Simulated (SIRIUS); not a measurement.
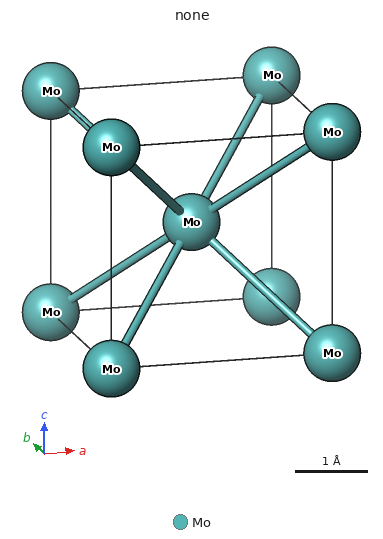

Solid Mo (set up in Im-3m), relaxed (cell and atoms) with several dispersion corrections. The picture shows the result with none. Style: ball-and-stick. Shown: the conventional cell (2 times the calculation's cell), slightly off an axis. Lengths and directions refer to the drawn axes.

Computed with SIRIUS 7.12.0: BLYP, dojo-sr-pbe-0.4.1-standard. (plane-wave cutoff 1102 eV; k-point mesh 8 × 8 × 8; occupations fermi-dirac; smearing width 0.05 eV; optimiser BFGS; no spin polarisation)

```tsv
dispersion correction	volume (Å³/atom)	a (Å)
D4	?	?
none	16.457	3.205
D3	15.479	3.140
D3(BJ)	15.327	3.130
```

Estimate the missing row from the others, and compare with the calculation.

Answer. With D4 the volume falls between D3 (15.479) and none (16.457). The calculation gives 15.696 Å³/atom (a = 3.155 Å). In order of volume: D3(BJ) < D3 < D4 < none; the spread is 7.4 %.

Whether another phase lies lower wasn't checked.

Wall times: BLYP+D4 cell relaxation, 13 s; BLYP+D3(BJ) cell relaxation, 18 s; BLYP+D3 cell relaxation, 18 s; BLYP cell relaxation, 26 s. They ran on one thread of AMD EPYC 7R43 (Zen 3). The times give a sense of scale, and aren't a controlled comparison. The hosts were shared, so the times are rough.
